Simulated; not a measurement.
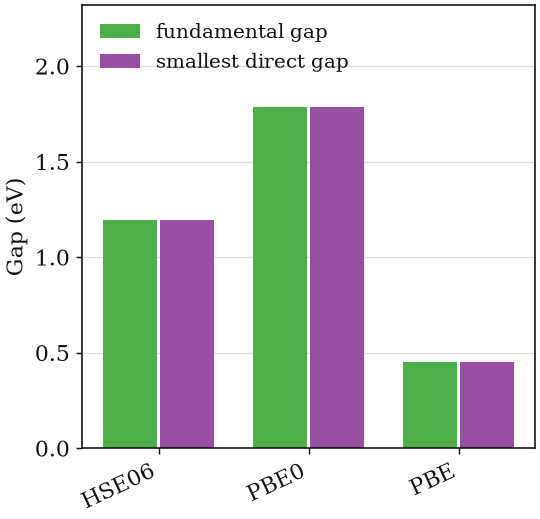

Gaps of InSe, space group P6_3/mmc (No. 194), 8 atoms in the cell, at several levels of theory on one cell (plane waves and PAW; edges over the mesh and the special points).

> How does the gap depend on the level, and does its kind change?

In rising order: PBE 0.45 eV, HSE06 1.19 eV and PBE0 1.78 eV. It is direct at every level.

Run times: 3 timed runs behind this (inputs of 8 atoms) took 20 s to 5.7 min of wall time each, on 4 threads of Arm Neoverse V1. The hosts were shared, and the program was a development build.
